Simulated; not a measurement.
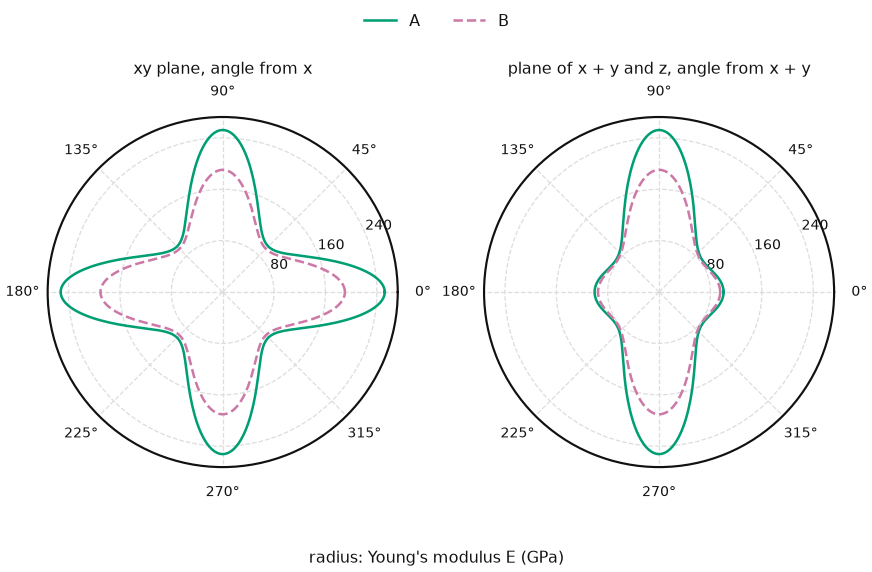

The figure compares two calculations of the directional Young's modulus. The first is for SnAs, space group Fm-3m (No. 225).

Structure:
```
CELL_PARAMETERS angstrom
0.00000 2.74052 2.74052
2.74052 0.00000 2.74052
2.74052 2.74052 0.00000
ATOMIC_POSITIONS crystal
Sn 0.00000 0.00000 0.00000
As 0.50000 0.50000 0.50000
```

Calculation: elastic stress-strain coefficients at zero temperature from small strains of the given cell, Voigt order xx yy zz yz xz xy, Cartesian axes of the cell vectors; plane waves with PAW datasets, Γ-centred k mesh. Level: LDA, no spin polarisation.

| setting | value |
| --- | --- |
| wave cutoff | 420 eV |
| k mesh | 14×14×14 |
| occupations | Fermi–Dirac |
| smearing width | 0.15 eV |
| ions | relaxed |
| strain amplitude | 0.005 |

In the second, the cell is expanded by 6.9 % in volume, to 22.00 Å³/atom.

> Which of A and B is the second calculation, and what did the change do?

B. The bulk modulus falls from 120.9 to 90.2 GPa (−25 %), the shear modulus falls from 52.2 to 45.9 GPa (−12 %), the least Young's modulus over all directions falls from 83.6 to 81.5 GPa (−2.5 %) and the largest falls from 252.3 to 190.3 GPa (−25 %). The shift of the bulk modulus amounts to a pressure derivative K′ = −d ln K/d ln V of 4.39.

For both, limits of the calculation: metal sensitive to the k mesh.

Time and hardware: of two timed runs behind this (LDA elastic-constant; inputs of 2 atoms), the shorter took 1.9 min of wall time and the longer 2.1 min, on one thread of Arm Neoverse V1. Launch command: `dft run input.yaml --threads 1 --pin off --max-ram 3072MiB --backend cpu --events-out ev --progress --plain --runs-dir out`. The hosts were shared with other jobs. The program was a development build.
